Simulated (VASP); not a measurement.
La2SeO2, space group P-3m1 (No. 164), a = 4.070 Å, b = 4.070 Å, c = 7.124 Å, α = 90.00°, β = 90.00°, γ = 120.00°

| site | Wyckoff | x | y | z |
| --- | --- | --- | --- | --- |
| La | 2d | 0.6667 | 0.3333 | 0.7100 |
| Se | 1a | 0.0000 | 0.0000 | 0.0000 |
| O | 2d | 0.6667 | 0.3333 | 0.3800 |

Source: an entry of the Crystallography Open Database, as set up for an electronic-structure calculation.

> Describe the coordination of La.

LaO4Se3: a clearly distorted capped octahedron (coordination number 7, S = 1.00; next best capped trigonal prism, S = 2.7). Bonds: 1 × La–O 2.35 Å, 3 × La–O 2.44 Å and 3 × La–Se 3.13 Å. The next neighbour, not counted, lies at 3.80 Å.

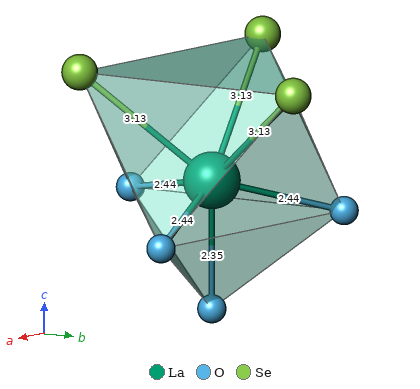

The polyhedron about La. The shape measure S (0 to 100) is the computed least-squares distance from an ideal polyhedron; S = 0 means ideal.

Cost: the PBE single point behind this (5 atoms in its input) took 1.8 min of wall time on one MPI rank of Intel Xeon 6975P-C (Granite Rapids). Launch command: `mpirun -np 1 vasp_std > vasp.out`. The host was shared with other jobs, which can slow a run.
